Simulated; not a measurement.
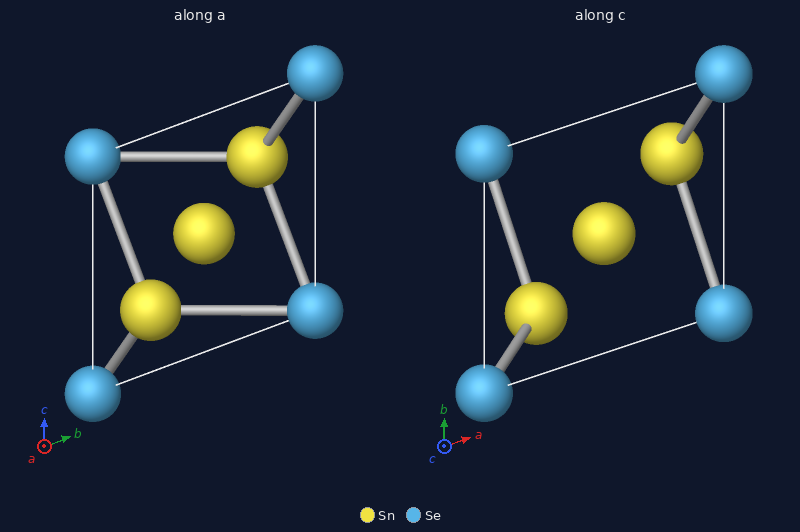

We look at a ball-and-stick model of the crystal along the a axis and along the c axis. The simulation cell is drawn as a box.

The calculation's input:
```yaml
crystal:
  lattice:
    - [-0.14932552, 3.7566941008, 3.7566941008]
    - [3.6073685808, 0.0, 3.6073685808]
    - [3.6073685808, 3.6073685808, 0.0]
  atoms:
    - { symbol: Sn, position: [0.2171926173, 0.2609357942, 0.2609357942] }
    - { symbol: Sn, position: [0.7828073827, 0.7390642058, 0.7390642058] }
    - { symbol: Sn, position: [0.5, 0.5, 0.5] }
    - { symbol: Se, position: [0.0, 0.0, 0.0] }
basis:
  ecutwfc: 420
kpoints:
  mp_grid: { grid: [10, 9, 9] }
hamiltonian:
  xc: pbe
scf:
  occupations: { method: gaussian, width: 0.1 }
output:
  forces: true
  stress: true
  eigenvalues: true
  write_density: true
  write_potential: true
  elf: true
  volumetric_format: npy
```
Run as:
```sh
dft run input.yaml --threads 1 --pin off --max-ram 1331MiB --backend cpu --events-out ev --progress --plain --runs-dir out
```

All computed values are from DFT PBE, scalar-relativistic, plane waves, PAW. Settings: wavefunction cutoff 420 eV, a 10×9×9 mesh of k-points, Gaussian smearing of 0.1 eV, no spin polarisation.

> Is it conducting or gapped at this level?

No gap: in this calculation bands cross the Fermi level.

> What is the computed pressure?

The computed pressure is 2.8 GPa (compressed: it would expand).

The structure was taken from a structure listed in the Materials Project. The cell was then strained or its atoms displaced on purpose. A calculation with the program used it as input.

Cost: the PBE single point behind this (4 atoms in its input) took 29 s of wall time on one thread (processor not recorded). The program was a development build.
